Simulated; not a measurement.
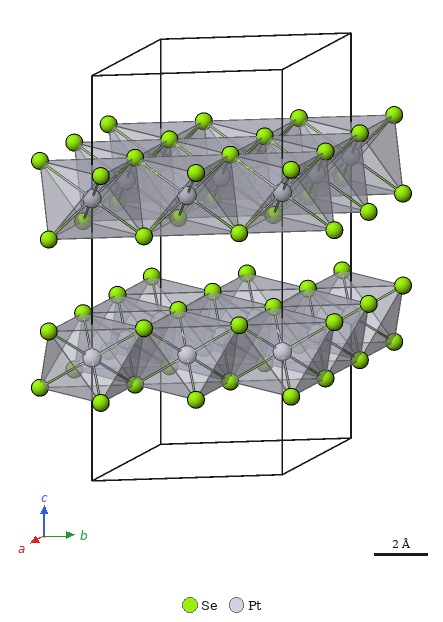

*The structure as given in the input (polyhedral view of the 2 × 2 repeat of the cell, with the vacuum cut short, seen slightly off an axis; polyhedra are completed across the faces of the cell). An atom can appear more than once, as a periodic image.*

## Run report: PtSe$_{2}$, single-point calculation

The run: single-point calculation of PtSe$_{2}$ (slab, 6 atoms in the cell). Method and program: DFT, PBE, dispersion d3bj, plane waves, PAW, no spin polarisation.

The structure derives from an entry of the Crystallography Open Database.

What the program printed
```
Warning: the atoms were moved onto the symmetric positions of the space group found under crystal.symmetry.tolerance 1.0e-5 (fractional; no operation is sought that the atoms, as they stand in a round, miss by more than twice it, and no atom is moved by as much as it), and the run uses the moved positions. Before a round's move an operation carried an atom to 2.02e-6 Å from where it should land, the largest such distance. Atom 1 (counting from 0) moved farthest, by 1.01e-6 Å; the longest move in fractions of the cell, of whichever atom, is 2.3e-3 of the tolerance, in 1 round. To run the atoms as typed, lower crystal.symmetry.tolerance until the operations that they miss are no longer found, or set crystal.symmetry.detect: false (a key that needs symmetry detection or time reversal refuses this as the deck is read). The positions used, in the order of the run's atom list: position: [0.6666666666666666, 0.3333333333333333, 0.39690350925]; position: [0.0, 0.0, 0.4276108981]; position: [0.3333333333333333, 0.6666666666666666, 0.45819595009999997]; position: [0.3333333333333333, 0.6666666666666666, 0.5418040499000001]; position: [0.0, 0.0, 0.5723891019]; position: [0.6666666666666666, 0.3333333333333333, 0.60309649075]; The lattice was moved too: crystal.lattice keeps the space group found at crystal.symmetry.tolerance 1.0e-5 only nearly: the operation that it misses by the most changes a squared length by the fraction 9.60e-12. The run uses the lattice that is a stretch of the typed one, with no rotation, onto the one that keeps every operation to a double's rounding (on a very oblique basis the stretch itself rounds by more); the deck's lattice vector that moved farthest moved by 1.03e-11 Å. To run the lattice as typed, set crystal.symmetry.detect: false, as for the atoms. crystal.lattice made exact, in Å and degrees: [[3.7068661496102724, 0.0, 0.0], [-1.8534330748051362, 3.210240253991104, 0.0], [0.0, 0.0, 43.197713335]]. Pasted over the deck's crystal.lattice, beside positions in fractional coordinates, it runs the same cell (given as lengths and angles, that cell in the form's own orientation, a rigid turn of the misfit's size from the one run here, for which a checkpoint.post_process_only pass over this run's state can be refused: where this run relaxes nothing, give such a pass this deck's own crystal.lattice, as typed; behind a relaxation, as crystal.lattice, the state's own cell, identity.cell in its checkpoint.json), and a matrix so pasted ends this notice, except on a very skew basis of the lattice, where the rounding of the pasted numbers themselves can read as a misfit: the cell is then moved again, and that move is told again. The lattice as run is in this notice's lattice.as_run_ang field (Run.prep()["deck_notices"] in Python, the deck_notice line of an events file, deck_notices of dft run --dry-run=json, or deck_notices in record.json in the deck's checkpoint.write directory).
Engine: dft, aarch64-unknown-linux-gnu
Pseudopotentials: kind: paw
Pseudopotential: Se, paw, valence charge 16, recommended cutoff 420 eV (normal), Se.paw
Pseudopotential: Pt, paw, valence charge 18, recommended cutoff 420 eV (normal), Pt.paw
Functional definition: PBE
  parameter kappa = 0.804
  parameter beta = 0.06672455060314922
  exchange = pbe_x(kappa = kappa, mu = beta*pi^2/3)
  correlation = pbe_c(beta = beta)
Crystal: 6 atoms, lattice volume = 514.050 Å³
Basis set: ecut = 420 eV, 10081 PW (Γ), exchange–correlation on 50×50×600 points (8 copies of the dense FFT grid, shifted against one another)
Bands: 60, of which v1, the nominal top of the filled ones, is band 50 counted from 1 (49 counted from 0)
Symmetry: 12 space group operations
Space group: P-6m2 (ITA 187), of the structure as read, at distance tolerance 8.0e-5 Å
k-points: 19 of 144 (time reversal used)
Non-local potential: Se, projectors of the file, l = 0: 2, l = 1: 2, l = 2: 3, l = 3: 1
Non-local potential: Pt, projectors of the file, l = 0: 3, l = 1: 2, l = 2: 2, l = 3: 1
PAW form: soft (Blöchl's): semilocal exchange-correlation on the pseudo side does not see the compensation charge
PAW one-centre angular grid: Se, 590 points (default); XC on 64 Gauss nodes
PAW one-centre angular grid: Pt, 590 points (default); XC on 64 Gauss nodes
Initial density: superposition of atomic densities (chi_scale 0.1, normalization cell, long waves kept (reshape's long-wave potential 0.24 eV rms))
Initial wavefunctions: pseudopotential atomic-orbital guess
Functional: x = pbe(κ = 0.804, μ = 0.2195149727645171), c = pbe(β = 0.06672455060314922)
iter 1 solved again at ethr=1.61e-3 eV; its pass at ethr=1.00e-1 eV (dr2=1.61e0 eV) is discarded
SCF iter   1: F=—  HF=-46927.070021 eV  |F-HF|=—  |Δ(HF+E_count)|=         —  Δρ=2.69e-2  dr2=1.77e0  ethr=1.61e-3  ⟨swp⟩=11.1  Hψ=6784  notcnv=0
preconditioner: auto → Resta (q_TF=auto, 2.077 Å⁻¹)  ε∞=2.3  [insulator: Δε(μ)=1.036 eV  Ē_g=9.616 eV  σ=0.020 eV  W_gap=1.00  n_scr=82 (ndim 8)  ℏωp=10.9 eV  f_vac=0.714  D(μ)=0.00/eV (n_scr^D=0)  ε∞_Penn≈2.3  vacuum switching on, ρ_ref=6.7e-3 e/Å³]
SCF iter   2: F=—  HF=-46926.798737 eV  |F-HF|=—  |Δ(HF+E_count)|=   2.71e-1  Δρ=1.19e-2  dr2=5.73e-1  ethr=1.61e-3  ⟨swp⟩=3.8  Hψ=2707  notcnv=0  defer=11
SCF iter   3: F=—  HF=-46926.741641 eV  |F-HF|=—  |Δ(HF+E_count)|=   5.71e-2  Δρ=8.33e-3  dr2=2.61e-1  ethr=5.73e-4  ⟨swp⟩=6.2  Hψ=2919  notcnv=0  defer=29
iter 4 solved again at ethr=3.97e-6 eV; its pass at ethr=2.61e-4 eV (dr2=3.97e-3 eV) is discarded
SCF iter   4: F=—  HF=-46926.701334 eV  |F-HF|=—  |Δ(HF+E_count)|=   4.03e-2  Δρ=9.36e-4  dr2=3.91e-3  ethr=3.97e-6  ⟨swp⟩=5.7  Hψ=5739  notcnv=0  defer=26
SCF iter   5: F=—  HF=-46926.702724 eV  |F-HF|=—  |Δ(HF+E_count)|=   1.39e-3  Δρ=4.44e-4  dr2=8.13e-3  ethr=3.91e-6  ⟨swp⟩=6.5  Hψ=2964  notcnv=0  defer=25
SCF iter   6: F=—  HF=-46926.702199 eV  |F-HF|=—  |Δ(HF+E_count)|=   5.25e-4  Δρ=2.39e-4  dr2=8.97e-4  ethr=3.91e-6  ⟨swp⟩=5.3  Hψ=2538  notcnv=0  defer=14
SCF iter   7: F=—  HF=-46926.702267 eV  |F-HF|=—  |Δ(HF+E_count)|=   6.83e-5  Δρ=6.95e-5  dr2=5.93e-5  ethr=8.97e-7  ⟨swp⟩=3.8  Hψ=2256  notcnv=0  defer=27
SCF iter   8: F=—  HF=-46926.702279 eV  |F-HF|=—  |Δ(HF+E_count)|=   1.21e-5  Δρ=1.40e-5  dr2=1.78e-6  ethr=5.93e-8  ⟨swp⟩=4.0  Hψ=2599  notcnv=0  defer=19
SCF iter   9: F=—  HF=-46926.702280 eV  |F-HF|=—  |Δ(HF+E_count)|=   1.11e-6  Δρ=5.94e-6  dr2=2.98e-7  ethr=1.78e-9  ⟨swp⟩=4.6  Hψ=3202  notcnv=0  defer=5
SCF iter  10: F=-46926.702281 eV  HF=-46926.702281 eV  |F-HF|=6.65e-8  |Δ(HF+E_count)|=   2.81e-7  Δρ=1.99e-6  dr2=8.45e-8  ethr=2.98e-10  ⟨swp⟩=3.4  Hψ=2719  notcnv=0  defer=2
SCF 1 converged in 10 iterations: F = -46926.702281 eV  dr2 = 8.45e-8
  Residual-converged pass: ⟨swp⟩=4.2  Hψ=3043  notcnv=0  max |occ|·‖R‖ = 6.6e-6 eV (tolerance 6.7e-6 eV)  dr2=8.87e-8  dr2_onsite=1.27e-8  max |Δocc| = 1.8e-230
  greatest PAW one-centre occupation: 1.000 electrons in one spin orbital (limit 2), on the Pt atom at site 4 (counted from 0), in its partial waves of l = 0
```

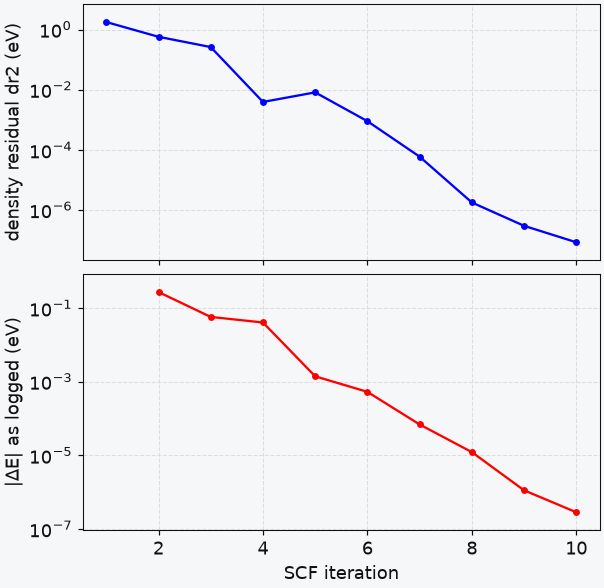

*Convergence of the self-consistent field: density residual dr2 and size of the energy change against the SCF iteration.*

The residual comes down, with one marked jump up, by a factor of about 2, at step 5.

```
SCF converged after 10 iterations
Free energy (F): -46926.702281 eV
Harris-Foulkes:  -46926.702281 eV  (|F-HF|=6.65e-8)
Internal energy: -46926.702281 eV  (E = F + TS)
E sigma→0 (E₀):  -46926.702281 eV
Fermi energy:    -4.911059 eV
--- Per-component energies (eV) ---
  E_band       = -3694.885254
  E_kinetic    = 1747.223931
  E_local      = -545859.792716  (includes V_loc(G=0)·N_el)
  E_nonlocal   = -1981.860009
  E_hartree    = 271551.510092
  E_xc         = -939.922368
  E_vxc        = -997.716770  (∫ρ·V_xc dr)
  E_paw        = -26555.347644  (= ΣΔE_a)
  E_vpaw       = 294.163373  (= ΣTr[D̂ρ^β])
  E_aug_tail   = -0.001951  (compensation charges beyond the density's cutoff)
  E_ewald      = 255113.527628
  E_disp       = -2.039244  (pairwise vdW)
  E_smearing   = -0.000000  (= −TS)
  E_closure    = 0.000000  (closes the sum)
  Σ components = -46926.702281   (vs F -46926.702281, Δ=0.00e0)
--- Forces (eV/Å), atoms counted from 1 ---
  atom   1  Se    -0.00000000     0.00000000     0.00456754
  atom   2  Pt    -0.00000000    -0.00000000    -0.00565323
  atom   3  Se     0.00000000    -0.00000000     0.00744806
  atom   4  Se     0.00000000    -0.00000000    -0.00744806
  atom   5  Pt    -0.00000000    -0.00000000     0.00565323
  atom   6  Se     0.00000000     0.00000000    -0.00456754
  max |Σ_I F_I| component: 6.79e-18 eV/Å
--- 2D stress c σ (N/m, compression-positive) ---
       -0.012338      -0.000000       0.000000
        0.000000      -0.012338       0.000000
        0.000000       0.000000       0.000000
  P = ½ c Tr σ = -0.0123 N/m
--- Band table (eV; the first three rows and the last of 19) ---
  k-point 0: bands = ["-104.1197", "-104.1197", "-58.3432", "-58.3432", "-58.3432", "-58.3432", "-58.2948", "-58.2948", "-53.0439", "-53.0439", "-53.0439", "-53.0439", "-53.0268", "-53.0268", "-53.0268", "-53.0268", "-53.0163", "-53.0163", "-53.0162", "-53.0162", "-53.0055", "-53.0050", "-52.9940", "-52.9940", "-52.9940", "-52.9940", "-52.9814", "-52.9814", "-19.7443", "-19.6930", "-18.0039", "-17.9004", "-10.9966", "-10.7596", "-10.7596", "-10.7538", "-10.7538", "-10.6882", "-8.5370", "-8.5370", "-8.5359", "-8.5359", "-7.2149", "-6.8769", "-6.6258", "-5.8044", "-5.7029", "-5.7029", "-5.6399", "-5.6399", "-2.7534", "-2.7534", "-2.6520", "-2.6520", "-1.1216 (-1.1217°)", "-0.7725 (-0.7729°)", "-0.2806 (-0.2808°)", "-0.0035", "-0.0034", "0.2989"]
  k-point 1: bands = ["-104.1196", "-104.1196", "-58.3439", "-58.3439", "-58.3434", "-58.3434", "-58.2948", "-58.2948", "-53.0439", "-53.0439", "-53.0438", "-53.0438", "-53.0269", "-53.0269", "-53.0268", "-53.0268", "-53.0163", "-53.0163", "-53.0162", "-53.0162", "-53.0054", "-53.0049", "-52.9940", "-52.9940", "-52.9939", "-52.9939", "-52.9814", "-52.9814", "-19.6692", "-19.6174", "-18.0059", "-17.9053", "-10.9313", "-10.7740", "-10.7696", "-10.7148", "-10.7087", "-10.6073", "-8.6435", "-8.6401", "-8.5927", "-8.5904", "-7.3594", "-7.1275", "-6.5694", "-5.8708", "-5.7885", "-5.6981", "-5.6360", "-5.4771", "-3.2646", "-3.1395", "-2.8678", "-2.7660", "-0.8246 (-0.8248°)", "-0.5870 (-0.5875°)", "0.1001", "0.2699", "0.4118", "0.5248"]
  k-point 2: bands = ["-104.1196", "-104.1196", "-58.3459", "-58.3458", "-58.3439", "-58.3439", "-58.2946", "-58.2946", "-53.0439", "-53.0439", "-53.0437", "-53.0437", "-53.0269", "-53.0269", "-53.0267", "-53.0267", "-53.0164", "-53.0162", "-53.0162", "-53.0161", "-53.0054", "-53.0049", "-52.9941", "-52.9941", "-52.9939", "-52.9939", "-52.9813", "-52.9813", "-19.4535", "-19.4002", "-18.0127", "-17.9198", "-10.8706", "-10.7778", "-10.6588", "-10.5966", "-10.5896", "-10.3962", "-9.0381", "-9.0210", "-8.7061", "-8.7012", "-7.7275", "-7.6030", "-6.3846", "-5.9182", "-5.8798", "-5.7665", "-5.7072", "-5.3724", "-4.1228", "-3.9027", "-3.0761", "-2.9716", "-0.2590 (-0.2596°)", "-0.1783 (-0.1794°)", "0.5148", "0.7194", "0.7263", "0.8745"]
  k-point 18: bands = ["-104.1194", "-104.1194", "-58.3508", "-58.3508", "-58.3508", "-58.3508", "-58.2940", "-58.2940", "-53.0438", "-53.0438", "-53.0435", "-53.0435", "-53.0269", "-53.0269", "-53.0265", "-53.0265", "-53.0166", "-53.0165", "-53.0159", "-53.0158", "-53.0052", "-53.0047", "-52.9943", "-52.9943", "-52.9937", "-52.9937", "-52.9811", "-52.9811", "-18.1334", "-18.0332", "-18.0332", "-18.0098", "-10.9748", "-10.9283", "-10.6195", "-10.5716", "-10.5611", "-10.5541", "-9.3786", "-9.1397", "-9.1374", "-8.9628", "-8.1982", "-8.1934", "-8.0489", "-7.9130", "-6.8409", "-6.6678", "-6.6300", "-6.4492", "-4.0636", "-4.0583", "-3.7335", "-3.6798", "0.0377", "0.6782", "1.9142", "2.2971", "2.8313", "2.8320"]
  ° read free of the cell's end (the report's vacuum.weakly_bound_levels)
```

This output came from the following input.

Input
```yaml
crystal:
  lattice:
    - [3.7068661496, 0.0, 0.0]
    - [-1.8534330748, 3.210240254, 0.0]
    - [0.0, 0.0, 43.197713335]
  atoms:
    - { symbol: Se, position: [0.6666666667, 0.3333333333, 0.3969035292] }
    - { symbol: Pt, position: [0.0, 0.0, 0.4276108747] }
    - { symbol: Se, position: [0.3333333333, 0.6666666667, 0.4581959535] }
    - { symbol: Se, position: [0.3333333333, 0.6666666667, 0.5418040533] }
    - { symbol: Pt, position: [0.0, 0.0, 0.5723890785] }
    - { symbol: Se, position: [0.6666666667, 0.3333333333, 0.6030965107] }
  periodic: [true, true, false]
basis:
  ecutwfc: 420
kpoints:
  mp_grid: { grid: [12, 12, 1] }
hamiltonian:
  xc: pbe
  dispersion: d3bj
scf:
  occupations: { method: gaussian, width: 0.02 }
  initial_density: { chi_scale: 0.1 }
  eigensolver: { kind: davidson }
output:
  forces: true
  eigenvalues: true
  stress: true
```

Command:
```bash
dft run input.yaml --threads 2 --pin off --max-ram 5120MiB --backend cpu --events-out ev --progress --plain --runs-dir out
```

Summary

```csv
quantity,value
outcome,converged
electrons treated,100
free energy,−46926.7023 eV
Fermi energy,−4.911 eV
gap on the k-point mesh,0.91 eV
largest force (length of the vector),0.007 eV/Å
hardware,"2 threads of Arm Neoverse N1, 24 GiB of memory available, shared host"
wall time,93 s (CPU time 3.1 min)
peak memory,0.87 GiB
```

Settings noted for this run: scf.initial_density.chi_scale set to 0.1; scf.eigensolver.kind set to davidson. The program warns: the structure was made exactly symmetric. Spin–orbit coupling is left out, which matters for Pt.
